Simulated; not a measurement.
System: interstitial (added H) in MoS₂.

Starting cell:
```yaml
crystal:
  lattice:
    - [1.59260, 0.91950, 7.43830]
    - [-1.59260, 0.91950, 7.43830]
    - [0.00000, -1.83900, 7.43830]
  atoms:
    - { symbol: Mo, position: [0.99980, 0.99980, 0.99980] }
    - { symbol: S, position: [0.40310, 0.40310, 0.40310] }
    - { symbol: S, position: [0.26310, 0.26310, 0.26310] }
```

Calculation: charge states of a point defect in a periodic supercell, each relaxed, energies over the elements' standard states with the Fermi level at the host's valence band top, point-charge and potential alignment terms added, no band filling term, levels over that top; plane waves with PAW datasets; energies extrapolated to zero smearing. Level: PBE, allowed.

```tsv
setting	value
host atoms in supercell	39
wave cutoff	420 eV
k mesh	2×2×2
occupations	Gaussian
smearing width	0.01 eV
k shift	(0.5, 0.5, 0.5) (mesh steps)
start displacement	0.06 Å
defect kind	interstitial
added element	H
defect place	(0.8125, 0.8438, 0.8438) (fraction of the host cell vector)
host gap	1.452 eV
static dielectric xx yy zz	(12.87, 12.87, 3.27)
```

Predict the formation energy of each charge state against the Fermi level.

The stable charge changes at 1.05 eV (+1/0) and 1.14 eV (0/−1) above the valence band top. Of the charges run, the lowest is +1 at the valence band top, +1 at mid-gap and −1 at the conduction band bottom, 1.45 eV higher. With the Fermi level at mid-gap the formation energy is 1.3 eV against the elements' standard states.

```csv
charge,formation energy with the Fermi level at the valence band top (eV)
+1,0.54
0,1.59
-1,2.73
```

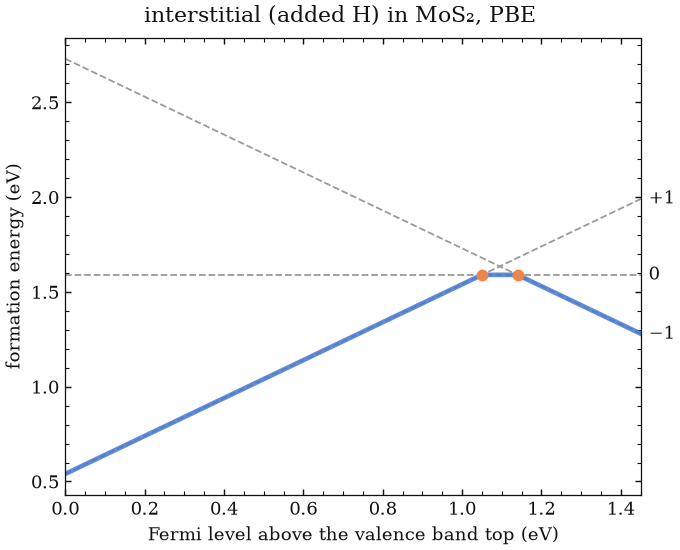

The thick line follows the lowest charge state; the axis spans the host's computed gap.

Note: a crossing between the sampled k points may be missed; charged cell in a neutralising background; coarse k mesh; random start near the defect, other minima possible; small supercell.

Wall-clock times: PBE single point (39 atoms), 65 s on 4 threads of AMD EPYC (Zen 3); PBE relaxation (3 runs, 40 atoms), 57 s to 7 min each on 4 threads of AMD EPYC 9R45 (Zen 5). Launch command: `dft run input.yaml --threads 4 --pin off --max-ram 10240MiB --backend cpu --events-out ev --progress --plain --runs-dir out`. This isn't a like-for-like benchmark. The machines were shared, so the times are rough. The program was a development build.
